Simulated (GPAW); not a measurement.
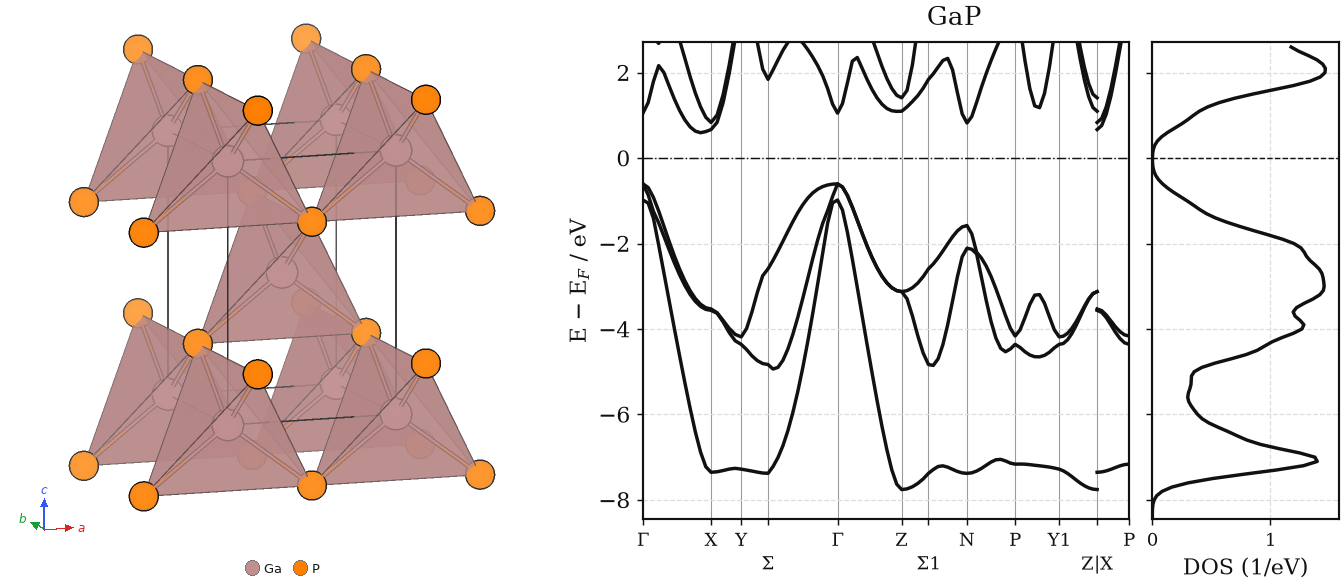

Band structure and density of states, beside the structure. Energies are counted from the Fermi level. The DOS curve is built from the levels of the k mesh with Gaussians 0.55 eV wide, which also blur the band edges; ripples of that width can come from the mesh.

System: tetragonally strained zincblende GaP, space group I-4m2 (No. 119), 2 atoms in the primitive cell; a = 3.777 Å, c = 5.675 Å (tetragonal axes).

GPAW 26.7.0; PBEsol, PAW data sets generated in the run's folder for this functional, no spin polarisation, no spin-orbit coupling, 8×8×8 k mesh, 600 eV cutoff, Fermi-Dirac smearing of 0.05 eV.

Q: What does the band structure say about the gap?

A: The bands leave a gap. The gap along this path is 1.20 eV and indirect, from the valence-band top at Γ to the conduction-band bottom between Γ and X; the smallest direct gap is 1.66 eV, at Γ. At X the lowest conduction band lies only 0.07 eV higher.

Q: What are the direct gaps at N, Γ and X?

A: The direct gaps are 2.40 eV at N, 1.66 eV at Γ and 4.20 eV at X.

The cell is under a strain of −2 % (tetragonal). LDA, GGA and most meta-GGA functionals understate gaps. The potentials hold the d shell of Ga in the core, which widens gaps. In reduced coordinates of the cell that was run, X is (−0.5, 0, −0.5), Y is (−0.5, −0.221, −0.721), Σ is (−0.361, −0.361, −0.721), Z is (0.5, 0.5, 0), Σ1 is (0.361, 0.361, −0.279), N is (0, 0, −0.5), P is (−0.25, 0.25, −0.5) and Y1 is (0.221, 0.5, −0.279).

The PBEsol band structure behind this (2 atoms in its input) needed 84 s (wall time) on one thread of Intel Xeon at 2.5 GHz (Skylake/Cascade Lake). The host was shared with other jobs, which can slow a run.
